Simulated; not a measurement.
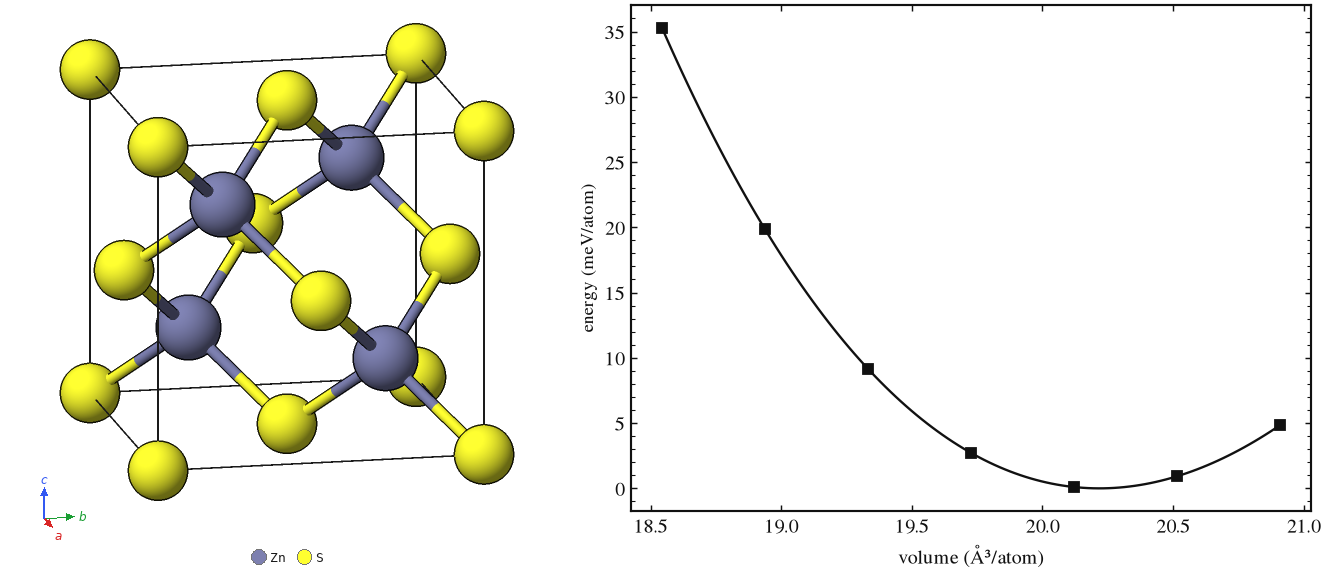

Plotted: energy against volume for ZnS, space group F-43m (No. 216). The conventional cell is drawn beside the plot.

Structure:
```
Zn S
1.0
     0.00000    2.70200    2.70200
     2.70200    0.00000    2.70200
     2.70200    2.70200    0.00000
Zn S
1 1
Direct
  0.75000 0.75000 0.75000
  0.00000 0.00000 0.00000
```

Method: plane-wave DFT, no spin polarisation; energies at scaled volumes of the given cell, shape and fractions fixed, counted from the fit's minimum, third-order Birch-Murnaghan fit. Level: PBE.

k mesh 9×9×9; occupations Fermi–Dirac; smearing width 0.05 eV; potentials SPMS NC; wave cutoff 816.3 eV; density cutoff 3265 eV.

From this curve and the settings, what does the calculation give for the pressure at the same points?

The pressure falls from 7.30 GPa at volume 18.54 Å³/atom to −2.18 GPa at 20.91 Å³/atom, and changes sign near 20.22 Å³/atom.

```csv
volume (Å³/atom),pressure (GPa)
18.54,7.30
18.94,5.27
19.33,3.45
19.73,1.81
20.12,0.34
20.52,-0.99
20.91,-2.18
```

Run time: the PBE equation of state behind this (2 atoms in its input) took 22 s of wall time on 2 threads of Arm Neoverse V2. The host was shared with other jobs. The program was a development build.
